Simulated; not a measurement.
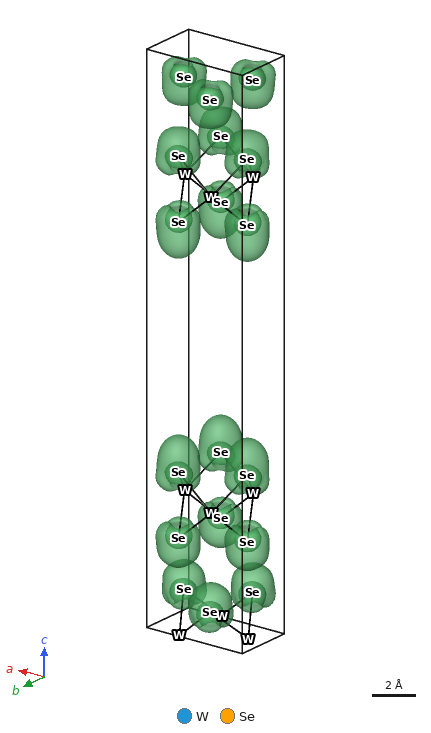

The picture shows: WSe2. Isosurface of the electron localisation function at 0.7 (green), seen at an oblique angle. Core shells and regions of very low density are left out. Sticks mark near contacts.

Space group Cm; a structure from a database of computed crystals, not necessarily the ambient phase; changed on purpose from its base cell (all W atoms moved +0.075 Å, as atom 1 towards its neighbour atom 4 (Se) at 2.524 A); not relaxed (largest force 1.8 eV/Å).

Theory: DFT PBEsol, scalar-relativistic, plane waves, PAW.

Where are the electrons localised?

Answer. The surface consists of twelve regions wrapped around Se (the valence shell of each), counted in one cell of 18 atoms. Regions shared between cells count once.

Values along some short contacts:
W–Se (2.45 Å): the ELF is about 0.55 at the midpoint. W–Se (2.51 Å): the ELF is about 0.50 at the midpoint.

Does the calculation give a band gap?

Answer. It is gapped, with a Kohn–Sham gap of 1.2 eV on the k-point mesh (the band edges may lie off the mesh, which would make the gap smaller).

Timing: the PBEsol single point behind this (9 atoms in its input) took 61 s of wall time on 2 threads of Arm Neoverse V2, with a peak memory of 0.98 GiB. Command: `dft run input.yaml --threads 2 --pin off --max-ram 5120MiB --backend cpu --events-out ev --progress --plain --runs-dir out`. The host was shared, and the program was a development build.
